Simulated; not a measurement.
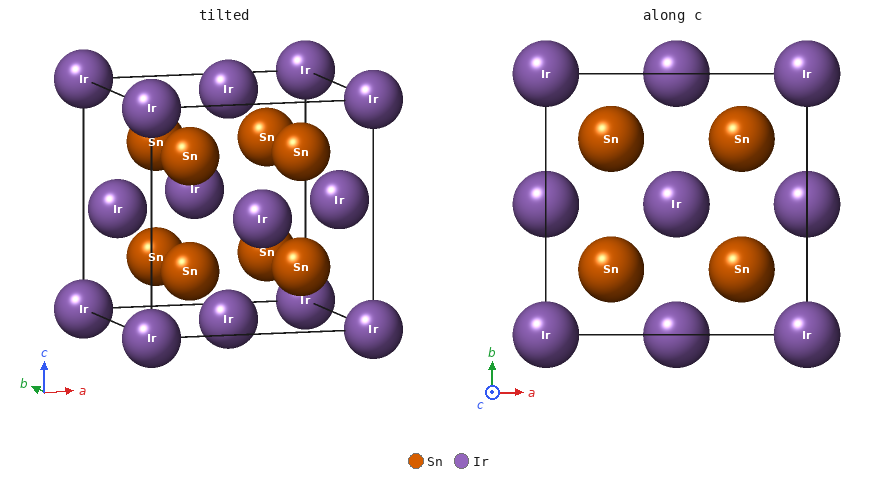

Drawn in the spheres-only manner and seen slightly off an axis and along the c axis. The conventional unit cell is drawn as a box.

- Composition: Sn$_{2}$Ir.
- The symmetry is that of Fm-3m (No. 225), on a face-centred cubic lattice.
- Type of structure: fluorite (CaF₂ type).
- The cell holds 12 atoms (8 Sn, 4 Ir), Z = 4.
- Sn is surrounded by four Ir in a tetrahedral arrangement. Ir bonds to eight Sn in a cubic arrangement. Some metal-metal contacts may not be counted.

The cell started as a structure as deposited in the Crystallography Open Database. Later steps of the study changed the cell or its atoms. An electronic-structure calculation with the program was run on it.

At this level of theory the run's own cell isn't at rest (compressed, at 25 GPa), so its distances can differ from those at equilibrium, the more so the softer the solid.

Time and hardware: the PBEsol single point behind this (6 atoms in its input) needed 38 s of wall time on one thread of Arm Neoverse N1, with a peak memory of 0.54 GiB. The host was shared with other jobs. The program was a development build.
